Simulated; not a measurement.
Take the following structure.

```yaml
crystal:
  lattice:
    - [2.51218, 0.00000, 0.00000]
    - [-1.25609, 2.17561, 0.00000]
    - [0.00000, 0.00000, 8.34316]
  atoms:
    - { symbol: B, position: [0.33333, 0.66667, 0.25000] }
    - { symbol: B, position: [0.66667, 0.33333, 0.75000] }
    - { symbol: N, position: [0.33333, 0.66667, 0.75000] }
    - { symbol: N, position: [0.66667, 0.33333, 0.25000] }
```

> Work out the structure from the coordinates.

This is BN. The lattice is primitive hexagonal and the space group P6_3/mmc (No. 194). It has 4 atoms to the cell (2 B, 2 N). The polyhedra are BN3 triangles; they share corners. Around each B lie three N in a trigonal planar arrangement at 1.45 Å. N is linked to three B in a trigonal planar arrangement at 1.45 Å. The contacts within bonding distance build BN layers parallel to (001).

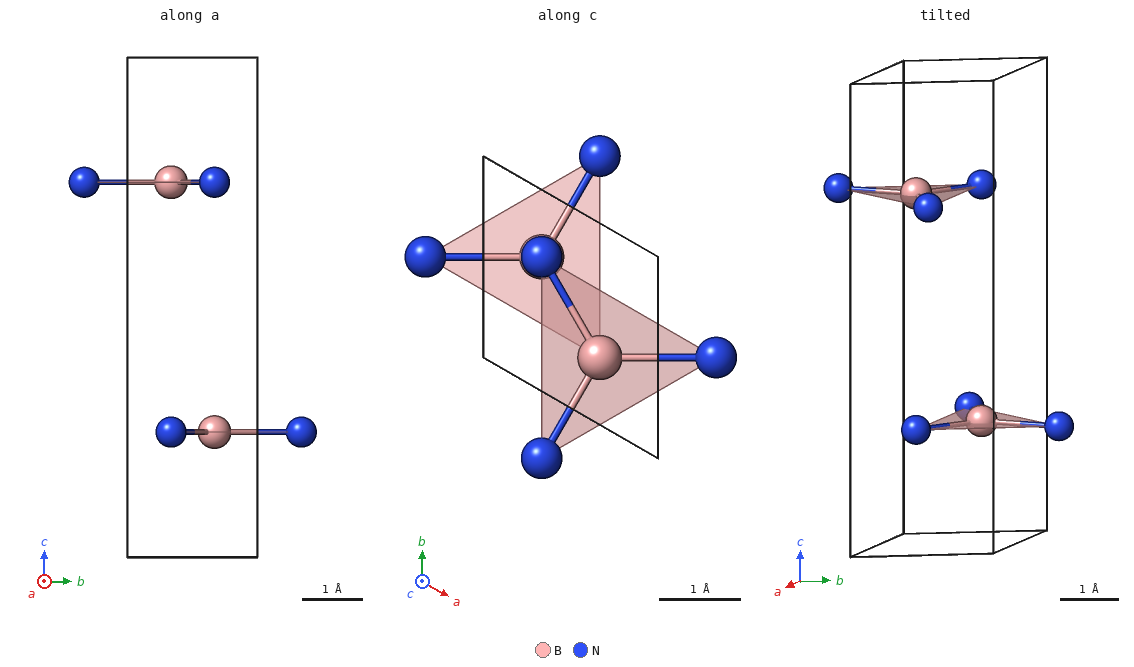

A polyhedral picture of a crystal structure, seen along the a axis, along the c axis and slightly off an axis. Lines trace the edges of the conventional unit cell. Some neighbours outside the box are added. Colours: boron pink, nitrogen blue.

Its origin is a structure listed in the Materials Project. Earlier steps of the study may have refined or changed the cell and positions. An electronic-structure calculation with the program was run on it.

Cost: a run of the PBE single point behind this (48 atoms in its input) took 5 s (wall time) on 4 threads of Arm Neoverse V2, with a peak memory of 1.7 GiB. The command was `dft run input.yaml --threads 4 --pin off --max-ram 8192MiB --backend cpu --events-out ev --progress --plain --runs-dir out`. The host was shared with other jobs. The program was a development build.
